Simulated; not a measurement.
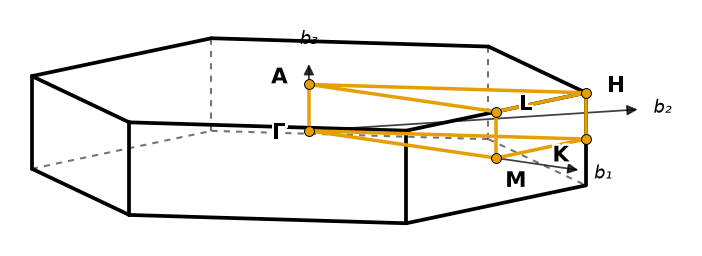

For TaTiAlC, the input geometry of an electronic-structure calculation (not necessarily at equilibrium): the figure shows the first Brillouin zone with its special points and a band path. Symmetry computed with spglib at a tolerance of 0.002 Å; standard conventional cell.

Labels and path follow the convention of Hinuma et al. (2017), as computed by seekpath; the arrows show the directions of the reciprocal primitive vectors b₁, b₂, b₃.

Which Bravais lattice has this zone?

Answer. A primitive hexagonal lattice (hP; extended symbol hP2). The zone is a hexagonal prism in its combinatorial type: 8 faces (6 with 4 edges, 2 with 6 edges), 18 edges, 12 vertices.

Write the standard path through the labelled points.

Answer. Γ–M–K–Γ–A–L–H–A | L–M | H–K

Cost: the PBE single point behind this (8 atoms in its input) took 48 s of wall time on one thread of Intel Xeon at 2.5 GHz (Skylake/Cascade Lake), with a peak memory of 0.55 GiB. The host was shared, so the time is rough. The program was a development build.
